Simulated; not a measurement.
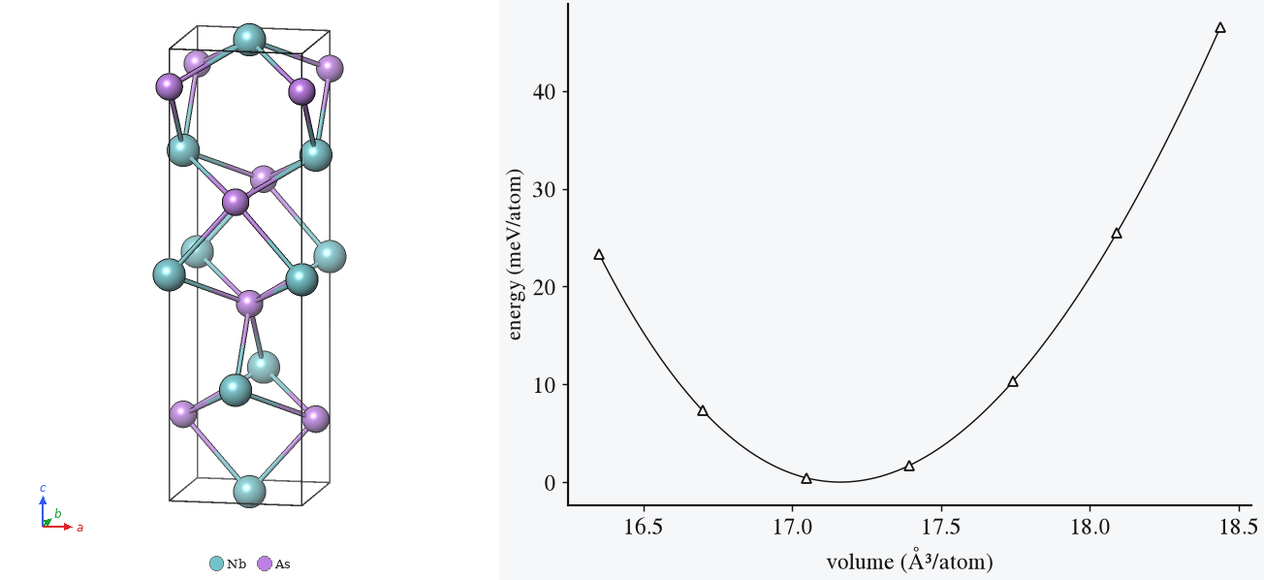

Plotted: energy against volume for NbAs, space group I4_1md (No. 109). The conventional cell is drawn beside the plot.

Starting cell:
```
CELL_PARAMETERS angstrom
-1.72585 1.72585 5.84000
1.72585 -1.72585 5.84000
1.72585 1.72585 -5.84000
ATOMIC_POSITIONS crystal
Nb 0.50000 0.00000 0.50000
Nb 0.75000 0.75000 0.00000
As 0.91600 0.41600 0.50000
As 0.16600 0.16600 0.00000
```

Computed with an electronic-structure code: plane-wave DFT, no spin polarisation; energies at scaled volumes of the given cell, shape and fractions fixed, counted from the fit's minimum, third-order Birch-Murnaghan fit. Level: PBEsol.

- k mesh: 11×11×11
- occupations: Fermi–Dirac
- smearing width: 0.05 eV
- potentials: built-in PAW
- wave cutoff: 420 eV
- density cutoff: 1680 eV

From this curve and the settings, what does the calculation give for the pressure at the same points?

The pressure falls from 9.63 GPa at volume 16.35 Å³/atom to −10.94 GPa at 18.44 Å³/atom, and changes sign near 17.17 Å³/atom.

| volume (Å³/atom) | pressure (GPa) |
| --- | --- |
| 16.35 | 9.63 |
| 16.70 | 5.20 |
| 17.05 | 1.22 |
| 17.39 | −2.34 |
| 17.74 | −5.53 |
| 18.09 | −8.39 |
| 18.44 | −10.94 |

Keep in mind: the atomic fractions, and in a volume scan the shape, are frozen while scaling, which makes layered, chain and framework solids too stiff.

Timing: a run of the PBEsol equation of state behind this (4 atoms in its input) took 4 min on one thread of Intel Xeon at 2.3 GHz. The host was shared with other jobs. The program was a development build.
